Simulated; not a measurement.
```cif
data_structure
_symmetry_space_group_name_H-M 'P 1'
_symmetry_Int_Tables_number 1
_cell_length_a 2.7705
_cell_length_b 2.7705
_cell_length_c 4.7986
_cell_angle_alpha 73.221
_cell_angle_beta 73.221
_cell_angle_gamma 60.000
_cell_volume 30.07
loop_
_atom_site_label
_atom_site_type_symbol
_atom_site_fract_x
_atom_site_fract_y
_atom_site_fract_z
_atom_site_occupancy
Pt1 Pt 0.50000 0.50000 0.50000 1
Pt2 Pt 0.00000 0.00000 0.00000 1
```

Space group Fm-3m.

Method: DFT PBEsol, scalar-relativistic, plane waves, PAW.

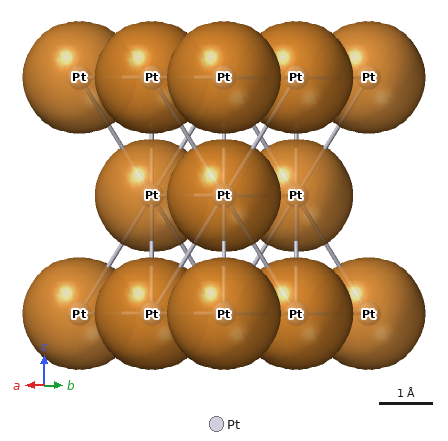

Pt. Isosurface of the valence pseudo-density at 0.6 e/Å³ (orange), seen along [110]. Sticks mark near contacts.

In a PAW calculation such maps are meaningful between the atoms, not at the nuclei.

What does this surface tell about the bonding?

At this value the density breaks into separate islands; it holds about 80 % of the electrons treated as valence (semicore included). It bridges none of the near contacts. It is pinched off along the sampled Pt–Pt (2.77 Å) contacts. On the grid the lowest density along these lines, outside the cores, is 0.38 e/Å³ (Pt–Pt, 2.77 Å).

Time and hardware: a run of the PBEsol single point behind this (2 atoms in its input) took 16 s of wall time on one thread of Intel Xeon Platinum 8488C (Sapphire Rapids), with a peak memory of 0.58 GiB. The host was shared, and the program was a development build.
